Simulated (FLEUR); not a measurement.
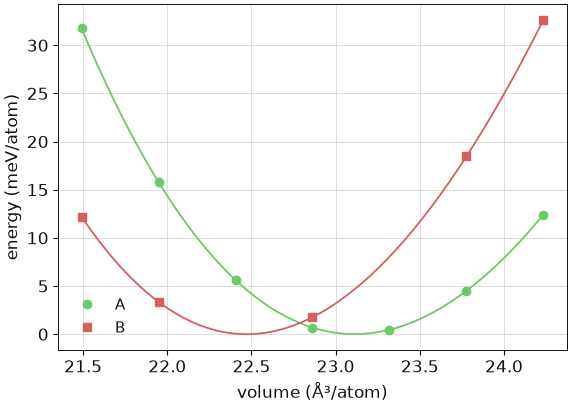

The figure compares two calculations of the energy against volume, each curve from its own zero. The first is for LuAs, space group Fm-3m (No. 225).

The cell holds 2 atoms.

Computed with FLEUR MaX-R8.1 (later development tree): all-electron LAPW DFT, no spin polarisation; energies at scaled volumes of the given cell, shape and fractions fixed, counted from the fit's minimum, third-order Birch-Murnaghan fit. Level: PBE.

- k mesh: 8×8×8
- occupations: Fermi–Dirac
- smearing width: 0.05 eV
- potentials: all electron
- program settings: basis FLAPW, kmax 4.54 1/bohr

In the second, the level changes from PBE to SCAN. The second calculation uses k mesh 8×8×8.

Which of A and B is the second calculation, and what did the change do?

Answer. B. The equilibrium volume falls from 23.11 to 22.47 Å³/atom (−2.8 %) and the bulk modulus rises from 79.1 to 85.2 GPa (+7.7 %).

V0 and the bulk modulus come from third-order Birch–Murnaghan fits.
